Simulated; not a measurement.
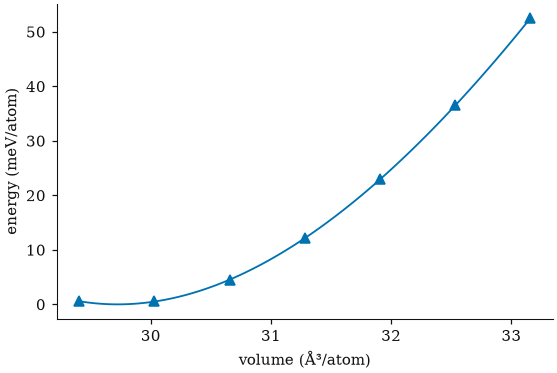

Plotted: energy against volume.

Method: plane-wave DFT, no spin polarisation; energies at scaled volumes of the given cell, shape and fractions fixed, counted from the fit's minimum, third-order Birch-Murnaghan fit. Level: PBEsol with D3(BJ).

Q: For which of these solids was it computed?
A. HgSe, F-43m (No. 216)
B. SnTe, Fm-3m (No. 225)
C. Sr₃SnO, Pm-3m (No. 221)

A: B, SnTe: energy from 0.53 meV/atom to 52.45 meV/atom, V0 29.72 Å³/atom, B0 52.8 GPa. The others give: Sr₃SnO, energy from 0.04 meV/atom to 53.07 meV/atom, V0 25.31 Å³/atom, B0 53.7 GPa; HgSe, energy from 0.12 meV/atom to 18.65 meV/atom, V0 27.93 Å³/atom, B0 57 GPa.

For HgSe, limits of the calculation: spin-orbit coupling left out, heavy elements.

For Sr₃SnO, limits of the calculation: the fit and the printed pressures may not fully agree, or the minimum may lie near the end of the range.

Run times: 3 timed runs behind this (PBEsol+D3(BJ) equation of state; inputs of 2 to 5 atoms) took 5.8 to 11 s of wall time each, on 2 threads of Arm Neoverse V2. The hosts were shared, so the times are rough. The program was a development build.
